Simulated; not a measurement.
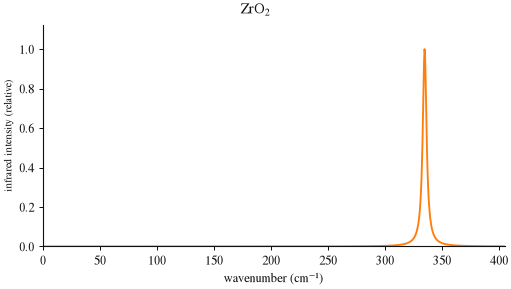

Plotted: infrared spectrum of the zone-centre phonons for ZrO₂, space group Fm-3m (No. 225). Lines are broadened by Lorentzians of 4 cm⁻¹ full width; the spectrum is scaled to its strongest line. These are zero-field (TO) frequencies; inactive modes don't show.

Structure:
```
CELL_PARAMETERS angstrom
0.00000 2.46334 2.46334
2.46334 0.00000 2.46334
2.46334 2.46334 0.00000
ATOMIC_POSITIONS crystal
Zr 0.00000 0.00000 0.00000
O 0.25000 0.25000 0.25000
O 0.75000 0.75000 0.75000
```

How it was computed, with an electronic-structure code: infrared-active and silent optical phonons at the zone centre of an insulator with atoms at rest in the given cell, intensity summed over the level, zero macroscopic field, imaginary frequencies are negative; PAW. Level: PBEsol, no spin polarisation.

wave cutoff 420 eV; k mesh 8×8×8; occupations fixed; pressure 25 GPa.

Which are the strongest infrared lines?

The strongest infrared line is at 334.9 cm⁻¹, the only infrared-active level.

Time and hardware: the PBEsol phonon run behind this took 25 s (wall time) on one thread of Arm Neoverse V1, with a peak memory of 0.47 GiB. The host was shared, so the time is rough. The program was a development build.
